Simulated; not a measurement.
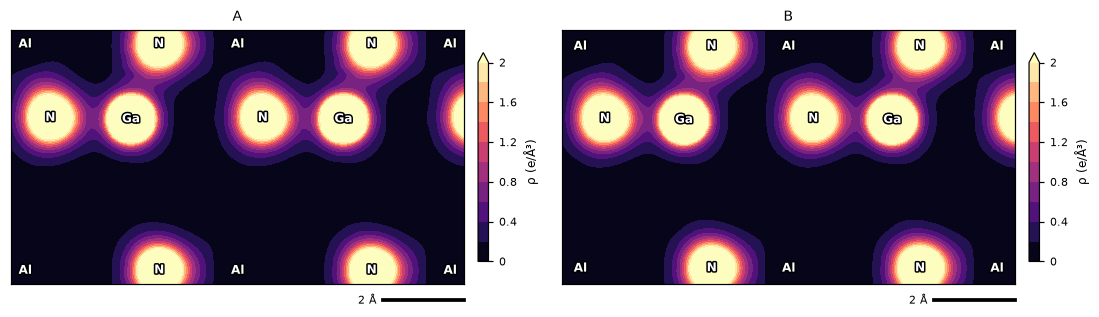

AlGa₃N₄. The valence charge density (pseudo) of two cells that differ in size, on the (010) plane of each (indices in the axes of the calculation cell), at one length scale and on one colour scale; one has 11.1 and the other 11.8 Å³ an atom.

Space group Pm; a cell that goes back to a database of computed crystals (as listed there, or changed since), not necessarily the ambient phase.

Level of theory: DFT r2SCAN, scalar-relativistic, plane waves, PAW.

Core electrons are frozen (PAW), and the valence fields are smoothed inside the atomic spheres.

The larger cell:

```yaml
crystal:
  lattice:
    - [5.24141, 0.00000, 0.00024]
    - [0.00000, 3.22471, 0.00000]
    - [-0.00353, 0.00000, 5.58389]
  atoms:
    - { symbol: Al, position: [0.00031, 0.50000, 0.66718] }
    - { symbol: Ga, position: [0.49922, 0.50000, 0.33493] }
    - { symbol: Ga, position: [0.49939, 0.00000, 0.83160] }
    - { symbol: Ga, position: [0.99984, 0.00000, 0.16633] }
    - { symbol: N, position: [0.11954, 0.50000, 0.34064] }
    - { symbol: N, position: [0.11735, 0.00000, 0.82590] }
    - { symbol: N, position: [0.62037, 0.00000, 0.16626] }
    - { symbol: N, position: [0.63158, 0.50000, 0.66716] }
```

The smaller cell: a = 5.139 Å, b = 3.163 Å, c = 5.477 Å, α = 90.00°, β = 90.04°, γ = 90.00°.

**Which is the denser cell? Describe the effect of the change.**

Panel B is the smaller cell, by 6 % in volume. From the larger cell to the smaller, one Ga–N contact goes from 1.99 to 1.95 Å, and the density at its midpoint from 0.67 to 0.76 e/Å³; Al–N goes from 1.93 to 1.89 Å, and the density at its midpoint from 0.66 to 0.7 e/Å³; the pressure goes from −10 to 0.0 GPa; the Kohn–Sham gap goes from 2.5 eV to 2.9 eV.

Wall time of the runs with 8 atoms in the input: r2SCAN fixed-volume relaxation, 40 s; r2SCAN single point, 87 s. They ran on 2 threads of Intel Xeon 6975P-C (Granite Rapids). Launch command: `dft run input.yaml --threads 2 --pin off --max-ram 5120MiB --backend cpu --events-out ev --progress --plain --runs-dir out`. The times give a sense of scale, and aren't a controlled comparison. The hosts were shared with other jobs. The program was a development build.
